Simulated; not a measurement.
System: GaN, space group F-43m (No. 216).

Input of the run:
```
crystal:
  lattice:
    - [0.0, 2.2103059592, 2.2103059592]
    - [2.2103059592, 0.0, 2.2103059592]
    - [2.2103059592, 2.2103059592, 0.0]
  atoms:
    - { symbol: Ga, position: [0.0, 0.0, 0.0] }
    - { symbol: "N", position: [0.75, 0.75, 0.75] }
basis:
  ecutwfc: 420
kpoints:
  mp_grid: { grid: [10, 10, 10] }
hamiltonian:
  xc: pbesol
scf:
  occupations: { method: fixed }
output:
  forces: true
  stress: true
  eigenvalues: true
  polarization: {}
elastic:
  mode: relaxed_ion
  stencil: two_point
```

Launched with:
```bash
dft run input.yaml --threads 1 --pin off --max-ram 3072MiB --backend cpu --events-out ev --progress --plain --runs-dir out
```

How it was computed, with an electronic-structure code: proper piezoelectric stress tensor of an insulator from Berry phases at small strains, Voigt columns xx yy zz yz xz xy, Cartesian axes of the cell vectors; plane waves with PAW datasets, Γ-centred k mesh. Level: PBEsol, no spin polarisation.

```
         setting     value
     wave cutoff    420 eV
          k mesh  10×10×10
     occupations     fixed
        pressure    11 GPa
            ions   relaxed
strain amplitude     0.002
```

Predict the piezoelectric tensor e in Voigt notation.

The largest components, equal in size at 0.669 C/m², are e14, e25 and e36. Three components exceed 1 % of the largest: e14 = −0.669, e25 = −0.669, e36 = −0.669 C/m².

|  | xx | yy | zz | yz | xz | xy |
| --- | --- | --- | --- | --- | --- | --- |
| x | 0.000 | 0.000 | 0.000 | −0.669 | 0.000 | 0.000 |
| y | 0.000 | 0.000 | 0.000 | 0.000 | −0.669 | 0.000 |
| z | 0.000 | 0.000 | 0.000 | 0.000 | 0.000 | −0.669 |

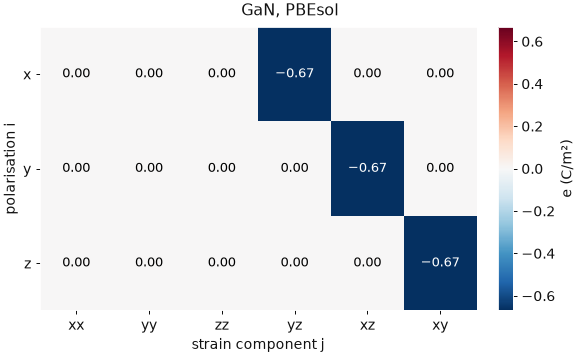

Timing: the PBEsol elastic-constant run behind this (2 atoms in its input) took 59 s of wall time on one thread of Intel Xeon Platinum 8488C (Sapphire Rapids), with a peak memory of 0.49 GiB. The host was shared, so the time is rough. The program was a development build.
